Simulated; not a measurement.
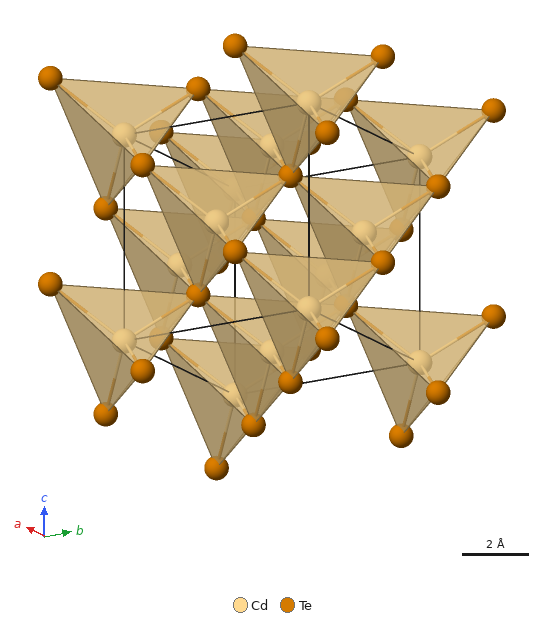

Fig. 1: The structure as given in the input (polyhedral view of the cell 4 times as large as that of the calculation, set on its symmetry axes, seen at an oblique angle; polyhedra are completed across the faces of the cell). An atom can appear more than once, as a periodic image.

**Geometry relaxation, with input and output: CdTe**

The run: geometry relaxation of CdTe (2 atoms in the cell). Method and program: DFT PBE, scalar-relativistic, plane waves, PAW, no spin polarisation.

The structure derives from a Materials Project entry.

### Input
```yaml
crystal:
  lattice:
    - [0.0, 3.2821135562, 3.2821135562]
    - [3.2821135562, 0.0, 3.2821135562]
    - [3.2821135562, 3.2821135562, 0.0]
  atoms:
    - { symbol: Cd, position: [0.0, 0.0, 0.0] }
    - { symbol: Te, position: [0.25, 0.25, 0.25] }
basis:
  ecutwfc: 420
kpoints:
  mp_grid: { grid: [8, 8, 8] }
hamiltonian:
  xc: pbe
scf:
  occupations: { method: gaussian, width: 0.02 }
output:
  forces: true
  stress: true
  eigenvalues: true
  write_density: true
  write_potential: true
  elf: true
  volumetric_format: npy
relax:
  adjacent_minimum: "off"
  f_tol: 0.005
  max_steps: 80
  cell: { stress_tol: 0.05 }
```

Command:
```bash
dft run input.yaml --threads 4 --pin off --max-ram 10240MiB --backend cpu --events-out ev --progress --plain --runs-dir out
```

### What the program printed
```
Engine: dft, x86_64-unknown-linux-gnu
Pseudopotentials: kind: paw
Pseudopotential: Cd, paw, valence charge 20, recommended cutoff 420 eV (normal), Cd.paw
Pseudopotential: Te, paw, valence charge 16, recommended cutoff 420 eV (normal), Te.paw
Functional definition: PBE
  parameter kappa = 0.804
  parameter beta = 0.06672455060314922
  exchange = pbe_x(kappa = kappa, mu = beta*pi^2/3)
  correlation = pbe_c(beta = beta)
Crystal: 2 atoms, lattice volume = 70.712 Å³
Basis set: ecut = 420 eV, 1411 PW (Γ), exchange–correlation on 64×64×64 points (8 copies of the dense FFT grid, shifted against one another)
Bands: 22, of which v1, the nominal top of the filled ones, is band 18 counted from 1 (17 counted from 0)
Symmetry: 24 space group operations
Space group: F-43m (ITA 216), of the structure as read, at distance tolerance 4.1e-5 Å
k-points: 29 of 512 (time reversal used)
Non-local potential: Cd, projectors of the file, l = 0: 3, l = 1: 2, l = 2: 2, l = 3: 1
Non-local potential: Te, projectors of the file, l = 0: 2, l = 1: 2, l = 2: 2, l = 3: 2
PAW form: soft (Blöchl's): semilocal exchange-correlation on the pseudo side does not see the compensation charge
PAW one-centre angular grid: Cd, 590 points (default); XC on 64 Gauss nodes
PAW one-centre angular grid: Te, 590 points (default); XC on 64 Gauss nodes
Initial density: superposition of atomic densities (neutral atoms: chi_scale 0, normalization atom), corrected by the library's trained network
Initial wavefunctions: pseudopotential atomic-orbital guess
Functional: x = pbe(κ = 0.804, μ = 0.2195149727645171), c = pbe(β = 0.06672455060314922)
SCF iter   1: F=—  HF=-15235.334475 eV  |F-HF|=—  |Δ(HF+E_count)|=         —  Δρ=1.47e-3  dr2=3.86e-3  ethr=1.77e-3  ⟨swp⟩=6.2  Hψ=3043  notcnv=0
preconditioner: auto → none  [insulator: Δε(μ)=0.634 eV  Ē_g=11.261 eV  σ=0.020 eV  W_gap=1.00  n_scr=14 (ndim 8)  ℏωp=18.7 eV  f_vac=0.200  D(μ)=0.00/eV (n_scr^D=0)  ε∞_Penn≈3.8]
SCF iter   2: F=—  HF=-15235.333670 eV  |F-HF|=—  |Δ(HF+E_count)|=   8.05e-4  Δρ=5.46e-4  dr2=2.18e-4  ethr=1.07e-5  ⟨swp⟩=2.7  Hψ=1282  notcnv=0
SCF iter   3: F=—  HF=-15235.333733 eV  |F-HF|=—  |Δ(HF+E_count)|=   6.30e-5  Δρ=2.04e-4  dr2=3.13e-5  ethr=6.06e-7  ⟨swp⟩=3.0  Hψ=1217  notcnv=0
SCF iter   4: F=—  HF=-15235.333757 eV  |F-HF|=—  |Δ(HF+E_count)|=   2.39e-5  Δρ=8.92e-5  dr2=8.38e-6  ethr=8.70e-8  ⟨swp⟩=2.2  Hψ=952  notcnv=0
SCF iter   5: F=—  HF=-15235.333770 eV  |F-HF|=—  |Δ(HF+E_count)|=   1.36e-5  Δρ=2.51e-5  dr2=5.52e-7  ethr=2.33e-8  ⟨swp⟩=2.0  Hψ=899  notcnv=0
SCF iter   6: F=-15235.333772 eV  HF=-15235.333772 eV  |F-HF|=4.02e-8  |Δ(HF+E_count)|=   1.92e-6  Δρ=3.24e-6  dr2=9.30e-9  ethr=2.78e-10  ⟨swp⟩=11.7  Hψ=4561  notcnv=0
SCF 1 converged in 6 iterations: F = -15235.333772 eV  dr2 = 9.30e-9
  greatest PAW one-centre occupation: 1.000 electrons in one spin orbital (limit 2), on the Cd atom at site 0 (counted from 0), in its partial waves of l = 0
relax step   1: F+E_penalty+E_count = -15235.33377241 eV  Δ(F+E_penalty+E_count) = +0.000e0 eV  max|allowed force component| = 7.286e-17 eV/Å  Δτ_max = 0.0000 Å  P = +0.917 GPa  Ω = 70.712 Å³  (6 SCF iters, dr2 threshold 1.00e-7 eV, accepted)
Crystal: 2 atoms, lattice volume = 73.070 Å³
Initial density: handed on by an earlier stage of this run
Initial wavefunctions: those handed on with the density
iter 1 solved again at ethr=6.38e-7 eV; its pass at ethr=3.10e-3 eV (dr2=2.30e-4 eV) is discarded
SCF iter   1: F=—  HF=-15235.337662 eV  |F-HF|=—  |Δ(HF+E_count)|=         —  Δρ=5.88e-4  dr2=2.63e-4  ethr=6.38e-7  ⟨swp⟩=2.0  Hψ=3907  notcnv=0
preconditioner: auto → none  [insulator: Δε(μ)=0.568 eV  Ē_g=11.120 eV  σ=0.020 eV  W_gap=1.00  n_scr=14 (ndim 8)  ℏωp=18.4 eV  f_vac=0.209  D(μ)=0.00/eV (n_scr^D=0)  ε∞_Penn≈3.7]
SCF iter   2: F=—  HF=-15235.337669 eV  |F-HF|=—  |Δ(HF+E_count)|=   7.02e-6  Δρ=2.55e-4  dr2=5.15e-5  ethr=6.38e-7  ⟨swp⟩=1.8  Hψ=670  notcnv=0
SCF iter   3: F=—  HF=-15235.337686 eV  |F-HF|=—  |Δ(HF+E_count)|=   1.68e-5  Δρ=6.67e-5  dr2=4.87e-6  ethr=1.43e-7  ⟨swp⟩=2.0  Hψ=899  notcnv=0
SCF iter   4: F=—  HF=-15235.337685 eV  |F-HF|=—  |Δ(HF+E_count)|=   5.69e-7  Δρ=2.68e-5  dr2=5.26e-7  ethr=1.35e-8  ⟨swp⟩=3.0  Hψ=1196  notcnv=0
SCF iter   5: F=-15235.337685 eV  HF=-15235.337685 eV  |F-HF|=4.28e-8  |Δ(HF+E_count)|=   6.43e-8  Δρ=8.14e-6  dr2=3.16e-8  ethr=5.56e-10  ⟨swp⟩=10.1  Hψ=4587  notcnv=0
SCF 2 converged in 5 iterations: F = -15235.337685 eV  dr2 = 3.16e-8
relax step   2: F+E_penalty+E_count = -15235.33768545 eV  Δ(F+E_penalty+E_count) = -3.913e-3 eV  max|allowed force component| = 2.139e-17 eV/Å  Δτ_max = 0.0000 Å  P = -0.280 GPa  Ω = 73.070 Å³  energy of the carried Pulay correction = -5.041e-4 eV  (5 SCF iters, dr2 threshold 2.00e-7 eV, accepted)
Crystal: 2 atoms, lattice volume = 72.505 Å³
iter 1 solved again at ethr=1.88e-7 eV; its pass at ethr=3.10e-3 eV (dr2=6.76e-5 eV) is discarded
SCF iter   1: F=—  HF=-15235.338325 eV  |F-HF|=—  |Δ(HF+E_count)|=         —  Δρ=1.38e-4  dr2=1.42e-5  ethr=1.88e-7  ⟨swp⟩=3.0  Hψ=3713  notcnv=0
preconditioner: auto → none  [insulator: Δε(μ)=0.582 eV  Ē_g=11.150 eV  σ=0.020 eV  W_gap=1.00  n_scr=14 (ndim 8)  ℏωp=18.5 eV  f_vac=0.204  D(μ)=0.00/eV (n_scr^D=0)  ε∞_Penn≈3.8]
SCF iter   2: F=—  HF=-15235.338322 eV  |F-HF|=—  |Δ(HF+E_count)|=   3.19e-6  Δρ=5.65e-5  dr2=2.52e-6  ethr=3.94e-8  ⟨swp⟩=2.2  Hψ=811  notcnv=0
SCF iter   3: F=—  HF=-15235.338323 eV  |F-HF|=—  |Δ(HF+E_count)|=   4.64e-7  Δρ=1.48e-5  dr2=2.58e-7  ethr=7.00e-9  ⟨swp⟩=2.0  Hψ=899  notcnv=0
SCF iter   4: F=-15235.338323 eV  HF=-15235.338323 eV  |F-HF|=2.60e-9  |Δ(HF+E_count)|=   3.98e-8  Δρ=5.16e-6  dr2=1.75e-8  ethr=5.43e-10  ⟨swp⟩=10.1  Hψ=4577  notcnv=0
SCF 3 converged in 4 iterations: F = -15235.338323 eV  dr2 = 1.75e-8
relax step   3: F+E_penalty+E_count = -15235.33832257 eV  Δ(F+E_penalty+E_count) = -6.371e-4 eV  max|allowed force component| = 1.764e-17 eV/Å  Δτ_max = 0.0000 Å  P = -0.013 GPa  Ω = 72.505 Å³  energy of the carried Pulay correction = -3.859e-4 eV  (4 SCF iters, dr2 threshold 1.95e-7 eV, accepted)
Initial wavefunctions: pseudopotential atomic-orbital guess (no wavefunctions were taken with the density)
iter 1 solved again at ethr=9.70e-8 eV; its pass at ethr=3.10e-3 eV (dr2=3.49e-5 eV) is discarded
SCF iter   1: F=—  HF=-15235.337742 eV  |F-HF|=—  |Δ(HF+E_count)|=         —  Δρ=1.68e-4  dr2=7.63e-7  ethr=9.70e-8  ⟨swp⟩=4.0  Hψ=4784  notcnv=0
preconditioner: auto → none  [insulator: Δε(μ)=0.585 eV  Ē_g=11.151 eV  σ=0.020 eV  W_gap=1.00  n_scr=14 (ndim 8)  ℏωp=18.5 eV  f_vac=0.204  D(μ)=0.00/eV (n_scr^D=0)  ε∞_Penn≈3.8]
SCF iter   2: F=—  HF=-15235.338457 eV  |F-HF|=—  |Δ(HF+E_count)|=   7.15e-4  Δρ=8.31e-5  dr2=1.71e-7  ethr=2.12e-9  ⟨swp⟩=3.1  Hψ=1281  notcnv=0
SCF iter   3: F=—  HF=-15235.338678 eV  |F-HF|=—  |Δ(HF+E_count)|=   2.21e-4  Δρ=2.19e-5  dr2=4.53e-8  ethr=4.75e-10  ⟨swp⟩=2.2  Hψ=905  notcnv=0
SCF iter   4: F=—  HF=-15235.338692 eV  |F-HF|=—  |Δ(HF+E_count)|=   1.40e-5  Δρ=5.22e-6  dr2=2.27e-9  ethr=1.26e-10  ⟨swp⟩=2.1  Hψ=892  notcnv=0
SCF iter   5: F=—  HF=-15235.338693 eV  |F-HF|=—  |Δ(HF+E_count)|=   7.89e-7  Δρ=8.99e-7  dr2=2.18e-10  ethr=6.29e-12  ⟨swp⟩=2.2  Hψ=1024  notcnv=0
SCF iter   6: F=—  HF=-15235.338693 eV  |F-HF|=—  |Δ(HF+E_count)|=   2.24e-8  Δρ=1.69e-7  dr2=2.36e-11  ethr=1.00e-12  ⟨swp⟩=2.0  Hψ=899  notcnv=0
SCF iter   7: F=-15235.338693 eV  HF=-15235.338693 eV  |F-HF|=3.64e-12  |Δ(HF+E_count)|=  3.97e-10  Δρ=2.59e-8  dr2=7.23e-13  ethr=1.00e-12  ⟨swp⟩=6.2  Hψ=2689  notcnv=0
SCF 4 converged in 7 iterations: F = -15235.338693 eV  dr2 = 7.23e-13
relax step   4: F+E_penalty+E_count = -15235.33869301 eV  Δ(F+E_penalty+E_count) = -3.704e-4 eV  max|allowed force component| = 1.735e-17 eV/Å  Δτ_max = 0.0000 Å  P = -0.015 GPa  Ω = 72.505 Å³  stress off target by 1.53e-2 GPa  SCF on the basis re-selected at this cell (its energy is not comparable with the rows above)  (7 SCF iters)
```

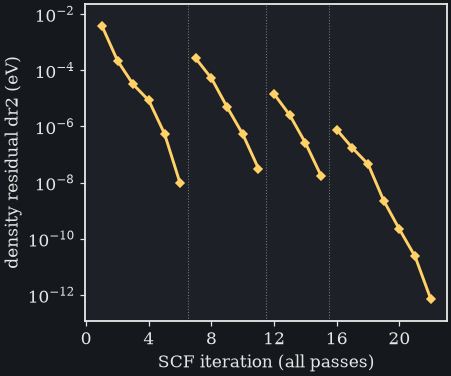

Fig. 2: Convergence of the self-consistent field: density residual dr2 against the SCF iteration. The dotted lines part the SCF passes of the relaxation: geometry steps, rejected trials and re-solves on a re-selected basis. The passes take 6, 5, 4 and 7 iterations.

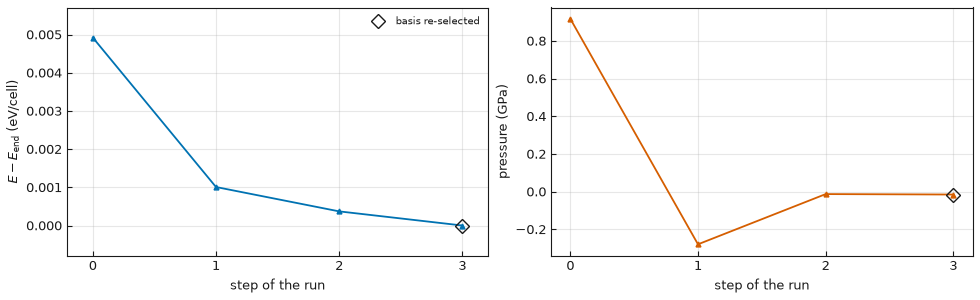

Fig. 3: Progress of the relaxation, step by step (the first geometry is step 0 here and step 1 in the log).

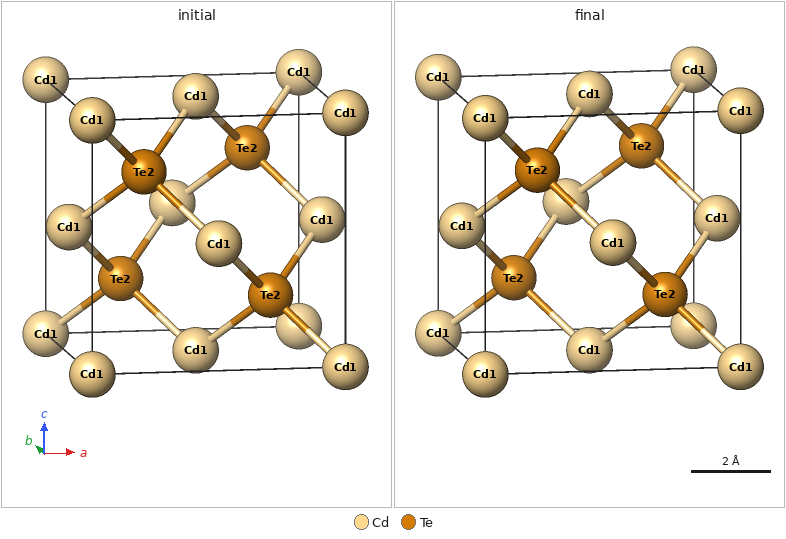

Fig. 4: Before (left) and after (right) the relaxation, at one scale (ball-and-stick view of the cell 4 times as large as that of the calculation, set on its symmetry axes, seen slightly off an axis). Over 2 geometry steps the energy falls by 4.6 meV per cell of the calculation. All forces vanish by symmetry, so only the cell relaxes. The pressure goes from 0.92 to −0.02 GPa. No atom moves by more than 0.005 Å relative to the cell. Cell: a = b = c 6.564 → 6.619 Å (+0.8 %). Volume +2.5 %. Among the contacts that change: Cd1–Te2 2.842 → 2.866 Å. The space group stays F-43m (No. 216). A last SCF at the same geometry on a re-selected plane-wave basis shifts the energy by −0.4 meV per cell of the calculation. (Atoms are counted from 1 in the order of the input.)

```
basis re-selected at this cell: Δ(F+E_penalty+E_count) = -3.704e-4 eV, ΔP = -0.002 GPa vs the last step (what re-selecting the basis moved, of the pressure what is left beyond the Pulay correction that the steps carried, after the strain that the cell walked since its last selection, with what the two solves' SCF thresholds leave and, on support functions, any second-order correction that the steps lacked; it is no measure of the basis error at this ecutwfc). This SCF's stress stands 1.53e-2 GPa from its target on what of the cell is left free (relax.cell.stress_tol is 5.00e-2 GPa) and its largest allowed force component is 1.73e-17 eV/Å (relax.f_tol is 5.00e-3 eV/Å): within both
SCF converged after 7 iterations
Free energy (F): -15235.338693 eV
Harris-Foulkes:  -15235.338693 eV  (|F-HF|=3.64e-12)
Internal energy: -15235.338693 eV  (E = F + TS)
E sigma→0 (E₀):  -15235.338693 eV
Fermi energy:    6.888134 eV
--- Per-component energies (eV) ---
  E_band       = -815.319574
  E_kinetic    = 684.544702
  E_local      = -5556.605250  (includes V_loc(G=0)·N_el)
  E_nonlocal   = -276.744589
  E_hartree    = 2789.682109
  E_xc         = -300.454994
  E_vxc        = -324.980601  (∫ρ·V_xc dr)
  E_paw        = -8746.041096  (= ΣΔE_a)
  E_vpaw       = -920.897840  (= ΣTr[D̂ρ^β])
  E_aug_tail   = -0.000160  (compensation charges beyond the density's cutoff)
  E_ewald      = -3829.719415
  E_smearing   = -0.000000  (= −TS)
  E_closure    = 0.000000  (closes the sum)
  Σ components = -15235.338693   (vs F -15235.338693, Δ=0.00e0)
--- Forces (eV/Å), atoms counted from 1 ---
  atom   1  Cd     0.00000000    -0.00000000    -0.00000000
  atom   2  Te     0.00000000     0.00000000     0.00000000
  max |Σ_I F_I| component: 2.08e-17 eV/Å
--- Stress (GPa, compression-positive) ---
       -0.015347      -0.000000      -0.000000
        0.000000      -0.015347       0.000000
       -0.000000       0.000000      -0.015347
  P = ⅓ Tr σ = -0.0153 GPa (-0.153 kbar)
--- Band table (eV; the first three rows and the last of 29) ---
  k-point 0: bands = ["-95.3812", "-56.4434", "-56.4434", "-56.4434", "-29.2937", "-29.2937", "-29.2937", "-29.2878", "-29.2878", "-4.2356", "-1.4847", "-1.4847", "-1.4847", "-1.2678", "-1.2678", "6.5958", "6.5958", "6.5958", "7.1797", "11.2495", "11.2495", "11.2495"]
  k-point 1: bands = ["-95.3812", "-56.4434", "-56.4434", "-56.4434", "-29.2937", "-29.2937", "-29.2937", "-29.2878", "-29.2878", "-4.1854", "-1.4755", "-1.4755", "-1.4422", "-1.2684", "-1.2684", "5.4159", "6.4762", "6.4762", "8.0761", "11.1969", "11.4428", "11.4428"]
  k-point 2: bands = ["-95.3812", "-56.4434", "-56.4434", "-56.4434", "-29.2937", "-29.2936", "-29.2936", "-29.2877", "-29.2877", "-4.0641", "-1.4550", "-1.4550", "-1.3050", "-1.2679", "-1.2679", "4.0371", "6.2199", "6.2199", "8.4770", "11.7618", "11.7618", "11.8433"]
  k-point 28: bands = ["-95.3812", "-56.4434", "-56.4434", "-56.4434", "-29.2937", "-29.2936", "-29.2933", "-29.2877", "-29.2875", "-3.7930", "-1.3835", "-1.3761", "-1.2914", "-1.2662", "-0.7831", "2.7097", "4.5190", "4.6581", "10.6277", "11.2988", "12.0845", "12.9379"]
--- Relaxed structure (3 steps of the walk, 3 accepted, 1 SCFs on fresh bases) ---
  F+E_penalty+E_count = -15235.33869301 eV   max|allowed force component| = 1.735e-17 eV/Å   (the final SCF, on the basis selected at the relaxed cell)
  cell:  # Å, volume = 72.5051 Å³
    - [-9.299053960034453e-34, 3.3096311548873087, 3.3096311548873087]
    - [3.3096311548873087, 3.1463922303130254e-33, 3.3096311548873087]
    - [3.3096311548873087, 3.3096311548873087, 6.522076202106355e-33]
  atoms:
    - { symbol: Cd, position: [-8.36183795520259e-34, 8.36183795520259e-34, 9.633228521490703e-34] }
    - { symbol: Te, position: [0.24999999999999997, 0.24999999999999997, 0.24999999999999997] }
```

### Trajectory as extended XYZ (Å, eV, eV/Å), 4 frames, from step=1 to step=4
```
2
Lattice="0.0000 3.2821 3.2821 3.2821 0.0000 3.2821 3.2821 3.2821 0.0000" Properties=species:S:1:pos:R:3:forces:R:3 step=1 energy=-15235.33377 pressure_GPa=0.92
Cd    0.0000    0.0000    0.0000    0.0000   0.0000   0.0000
Te    1.6411    1.6411    1.6411    0.0000   0.0000   0.0000
2
Lattice="0.0000 3.3182 3.3182 3.3182 0.0000 3.3182 3.3182 3.3182 0.0000" Properties=species:S:1:pos:R:3:forces:R:3 step=2 energy=-15235.33769 pressure_GPa=-0.28
Cd    0.0000    0.0000    0.0000    0.0000   0.0000   0.0000
Te    1.6591    1.6591    1.6591    0.0000   0.0000   0.0000
2
Lattice="0.0000 3.3096 3.3096 3.3096 0.0000 3.3096 3.3096 3.3096 0.0000" Properties=species:S:1:pos:R:3:forces:R:3 step=3 energy=-15235.33832 pressure_GPa=-0.01
Cd    0.0000    0.0000    0.0000    0.0000   0.0000   0.0000
Te    1.6548    1.6548    1.6548    0.0000   0.0000   0.0000
2
Lattice="0.0000 3.3096 3.3096 3.3096 0.0000 3.3096 3.3096 3.3096 0.0000" Properties=species:S:1:pos:R:3:forces:R:3 step=4 energy=-15235.33869 pressure_GPa=-0.02
Cd    0.0000    0.0000    0.0000    0.0000   0.0000   0.0000
Te    1.6548    1.6548    1.6548    0.0000   0.0000   0.0000
```

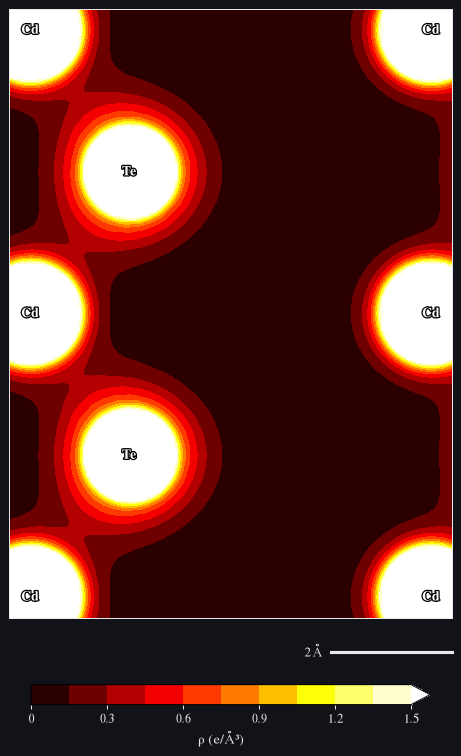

Fig. 5: Valence charge density (pseudo) on the (011) plane of the conventional cell. Cd–Te (2.87 Å): ρ at the midpoint is about 0.32 e/Å³. Away from the nuclei the density in this plane falls to 0.006 e/Å³ at its lowest. The fields are those of the smooth PAW valence density.

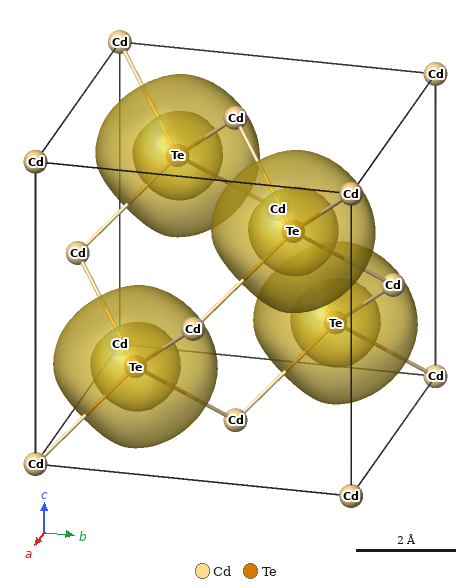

Fig. 6: Isosurface of the ELF at 0.5 (yellow), seen at an oblique angle. Only the valence region is drawn (cores and ρ < 0.01 e/Å³ removed). Sticks mark near contacts. The outline is the cell set on symmetry axes. Along the contacts the grid gives the following. Cd–Te (2.87 Å): the ELF peaks at about 0.70 in the valence shell of Te, 1.2 Å from its nucleus, and drops to about 0.15 between the two atoms.

### Results in brief

| quantity | value |
| --- | --- |
| outcome | converged |
| space group (tolerance 0.01 Å) | F-43m (216) |
| electrons treated | 36 |
| free energy | −15235.3387 eV |
| Fermi energy | 6.888 eV |
| gap on the k-point mesh | 0.58 eV |
| pressure | −0.02 GPa |
| final volume | 72.51 Å³ |
| largest force (length of the vector) at the end | under 0.001 eV/Å |
| final cell | a = 4.681 Å, b = 4.681 Å, c = 4.681 Å, α = 60.00°, β = 60.00°, γ = 60.00° |
| hardware | 4 threads of Intel Xeon (Granite Rapids), 192 GiB of memory available, shared host |
| wall time | 4.7 s (CPU time 17 s) |
| peak memory | 0.47 GiB |
